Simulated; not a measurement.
# Mending a single-point calculation on BN

System: BN (slab, 24 atoms in the cell).
Method of the first run: DFT, PBEsol, plane waves, PAW, Ueff = 30 eV on N f.

The structure derives from an entry of the Crystallography Open Database. Text and figures count atoms from 1; the logs count them from 0 in places.

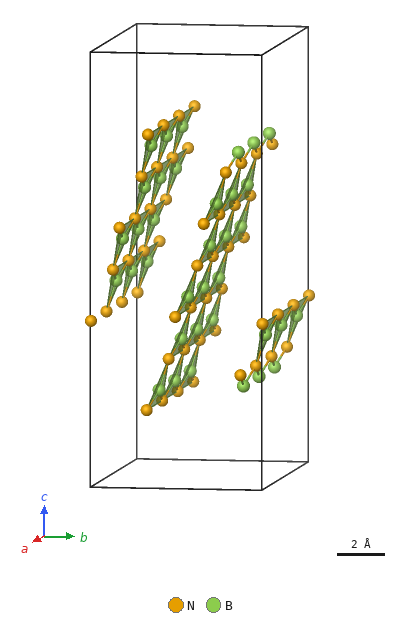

Fig. 1: The structure (polyhedral view of the 3 × 1 repeat of the cell, with the vacuum cut short, seen slightly off an axis; polyhedra are completed across the faces of the cell). An atom can appear more than once, as a periodic image.

**Input file, the first run**
```yaml
crystal:
  lattice:
    - [2.5043488586, 0.0, 0.0]
    - [-1.2521744293, 7.3465324432, 0.0]
    - [0.0, 0.0, 27.0876275071]
  atoms:
    - { symbol: "N", position: [0.1722082852, 0.3444165704, 0.2768791766] }
    - { symbol: B, position: [0.6867339114, 0.3734678228, 0.3023786993] }
    - { symbol: B, position: [0.9439967245, 0.887993449, 0.3151284606] }
    - { symbol: "N", position: [0.4585223507, 0.9170447014, 0.3406279833] }
    - { symbol: "N", position: [0.7157851638, 0.4315703276, 0.3533777446] }
    - { symbol: B, position: [0.23031079, 0.4606215801, 0.3788772673] }
    - { symbol: B, position: [0.4875736031, 0.9751472063, 0.3916270286] }
    - { symbol: "N", position: [0.0020992294, 0.0041984587, 0.4171265513] }
    - { symbol: "N", position: [0.2593620425, 0.5187240849, 0.4298763126] }
    - { symbol: B, position: [0.7738876687, 0.5477753373, 0.4553758353] }
    - { symbol: B, position: [0.0311504818, 0.0623009636, 0.4681255967] }
    - { symbol: "N", position: [0.545676108, 0.091352216, 0.4936251193] }
    - { symbol: "N", position: [0.8029389211, 0.6058778422, 0.5063748807] }
    - { symbol: B, position: [0.3174645473, 0.6349290946, 0.5318744033] }
    - { symbol: B, position: [0.5747273604, 0.1494547208, 0.5446241647] }
    - { symbol: "N", position: [0.0892529866, 0.1785059732, 0.5701236874] }
    - { symbol: "N", position: [0.3465157997, 0.6930315995, 0.5828734487] }
    - { symbol: B, position: [0.8610414259, 0.7220828519, 0.6083729714] }
    - { symbol: B, position: [0.118304239, 0.2366084781, 0.6211227327] }
    - { symbol: "N", position: [0.6328298653, 0.2656597305, 0.6466222554] }
    - { symbol: "N", position: [0.8900926784, 0.7801853567, 0.6593720167] }
    - { symbol: B, position: [0.4046183046, 0.8092366092, 0.6848715394] }
    - { symbol: B, position: [0.6618811177, 0.3237622354, 0.6976213007] }
    - { symbol: "N", position: [0.1764067439, 0.3528134878, 0.7231208234] }
basis:
  ecutwfc: 420
kpoints:
  mp_grid: { grid: [11, 4, 1] }
hamiltonian:
  xc: pbesol
  hubbard: { sites: [{ species: "N", l: f, u_eff: 30.0 }] }
scf:
  occupations: { method: gaussian, width: 0.05 }
  max_iter: 60
output:
  forces: true
  eigenvalues: true
  stress: true
efield:
  axis: 3
  dipole_correction: true
  ramp_width: 0.04
```

Command:
```bash
dft run input.yaml --threads 2 --pin off --max-ram 5120MiB --backend cpu --events-out ev --progress --plain --runs-dir out
```

Hardware: 2 threads of Arm Neoverse V2, 24 GiB of memory available, shared host.

**Output (the first run)**
```
Error: inconsistent input (hamiltonian.hubbard.sites[].l, hamiltonian.hubbard.sites[].shell): the file of N doesn't list 4f, and it can't be added: PBE doesn't bind the shell 4f of the free atom, whose level lies at +1.14 eV. Type an atom or ion with it (hamiltonian.pseudopotentials.projection_atoms), take another file or name another shell
```

What went wrong, and how is the input to be mended?

This input holds a deliberate fault: a U on a shell that isn't there (`hamiltonian.hubbard`). The program refused the input: “inconsistent input (hamiltonian.hubbard.sites[].l, hamiltonian.hubbard.sites[].shell): the file of N doesn't list 4f, and it can't be added: PBE doesn't bind the shell 4f of the free atom, whose level lies at +1.14 eV …”

A run of the same system that converges differs from this input as follows (lines with − go, lines with + come):
```diff
-  hubbard: { sites: [{ species: "N", l: f, u_eff: 30.0 }] }
-  max_iter: 60
+  write_density: true
+  write_potential: true
+  elf: true
+  volumetric_format: npy
```

**Output, shortened to warnings, some set-up lines, iterations and results (the second run)**
```
Warning: crystal.symmetry: narrowed to the stabiliser of the k-point mesh — unitary ops 2 → 1; excluded 1 operation that carries a point of the 11×4×1 mesh (shift [0, 0, 0]) off the mesh (the run samples exactly the mesh kpoints.mp_grid names, as under crystal.symmetry.detect: false, and its converged state has the mesh's symmetry, not the crystal's; ε∞, the Born charges and the force constants …
WARN: The output density's exchange-correlation potential varies sharply where the density is thin. Do not read a vacuum level from v_tot or v_xc, or from such a field of the output density. On a cell that repeats whose density bears no net charge and no dipole along the vacuum's axis use v_es (v_loc + v_h of the components); under efield.dipole_correction with no amplitude use v_es + v_field, …
Basis set: ecut = 420 eV, 9735 PW (Γ), exchange–correlation on 36×100×384 points (8 copies of the dense FFT grid, shifted against one another)
Symmetry: 1 space group operations
k-points: 23 of 44 (time reversal used)
Initial density: superposition of atomic densities (neutral atoms: chi_scale 0, normalization atom), corrected by the library's trained network
[...]
SCF iter   1: F=—  HF=-6392.091032 eV  |F-HF|=—  |Δ(HF+E_count)|=         —  Δρ=1.63e-2  dr2=3.20e0  ethr=1.77e-3  p=-0.000 e·Å  D=-3.21e-11 V/Å  ΔV_dip=0.00 eV  …
SCF iter   2: F=—  HF=-6391.972328 eV  |F-HF|=—  |Δ(HF+E_count)|=   1.19e-1  Δρ=1.83e-2  dr2=4.06e0  ethr=1.77e-3  p=-0.000 e·Å  D=-6.77e-5 V/Å  ΔV_dip=0.00 eV  …
SCF iter   3: F=—  HF=-6391.889626 eV  |F-HF|=—  |Δ(HF+E_count)|=   8.27e-2  Δρ=4.34e-3  dr2=2.36e-1  ethr=1.77e-3  p=-0.000 e·Å  D=-9.22e-6 V/Å  ΔV_dip=0.00 eV  …
SCF iter   4: F=—  HF=-6391.883715 eV  |F-HF|=—  |Δ(HF+E_count)|=   5.91e-3  Δρ=2.04e-3  dr2=4.30e-2  ethr=2.46e-4  p=-0.000 e·Å  D=-5.07e-6 V/Å  ΔV_dip=0.00 eV  …
SCF iter   5: F=—  HF=-6391.881721 eV  |F-HF|=—  |Δ(HF+E_count)|=   1.99e-3  Δρ=1.56e-3  dr2=2.94e-2  ethr=4.48e-5  p=-0.000 e·Å  D=-6.81e-7 V/Å  ΔV_dip=0.00 eV  …
[... 6 lines ...]
SCF iter  12: F=—  HF=-6391.879104 eV  |F-HF|=—  |Δ(HF+E_count)|=   2.43e-5  Δρ=3.04e-5  dr2=5.72e-6  ethr=1.88e-8  p=0.000 e·Å  D=5.13e-6 V/Å  ΔV_dip=-0.00 eV  …
SCF iter  13: F=—  HF=-6391.879105 eV  |F-HF|=—  |Δ(HF+E_count)|=   9.36e-7  Δρ=1.67e-5  dr2=1.51e-6  ethr=5.95e-9  p=0.000 e·Å  D=4.33e-6 V/Å  ΔV_dip=-0.00 eV  …
SCF iter  14: F=—  HF=-6391.879106 eV  |F-HF|=—  |Δ(HF+E_count)|=   1.03e-6  Δρ=6.37e-6  dr2=1.81e-7  ethr=1.58e-9  p=0.000 e·Å  D=3.63e-6 V/Å  ΔV_dip=-0.00 eV  …
SCF iter  15: F=-6391.879106 eV  HF=-6391.879106 eV  |F-HF|=4.96e-7  |Δ(HF+E_count)|=   2.01e-7  Δρ=4.16e-6  dr2=9.79e-8  ethr=1.04e-10  p=0.000 e·Å  D=3.30e-6 V/Å  …
SCF 1 converged in 15 iterations: F = -6391.879106 eV  dr2 = 9.79e-8
WARN: The output density's exchange-correlation potential varies sharply where the density is thin. Do not read a vacuum level from v_tot or v_xc, or from such a field of the output density. On a cell that repeats whose density bears no net charge and no dipole along the vacuum's axis use v_es …
SCF converged after 15 iterations
Free energy (F): -6391.879106 eV
Harris-Foulkes:  -6391.879106 eV  (|F-HF|=4.96e-7)
Internal energy: -6391.859819 eV  (E = F + TS)
E sigma→0 (E₀):  -6391.869463 eV
Entropy (-TS):   -0.019287 eV (-0.804 meV/atom)
Fermi energy:    -1.241247 eV
Dipole field:    D = -0.000074 V/Å  (p = -0.000205 e·Å, saw-weighted, corrected)
Work function:   Φ+ = 7.1281 eV   Φ− = 7.1261 eV
[...]
```

**The two runs side by side**

| quantity | the first run | the second run |
| --- | --- | --- |
| outcome | refused | converged |
| free energy per atom (eV) | – | −266.3283 |
| gap on the mesh (eV) | – | 0.00 |
| work function (eV) | – | 7.13 |
| largest force (eV/Å) | – | 2.891 |
| SCF iterations | – | 15 |
| irreducible k-points | – | 23 |
| plane waves at Γ | – | 9735 |

Notes on the second run: Warnings of the run: the k-point mesh lowers the symmetry that the run can use; the exchange-correlation potential is rough where the density is thin.
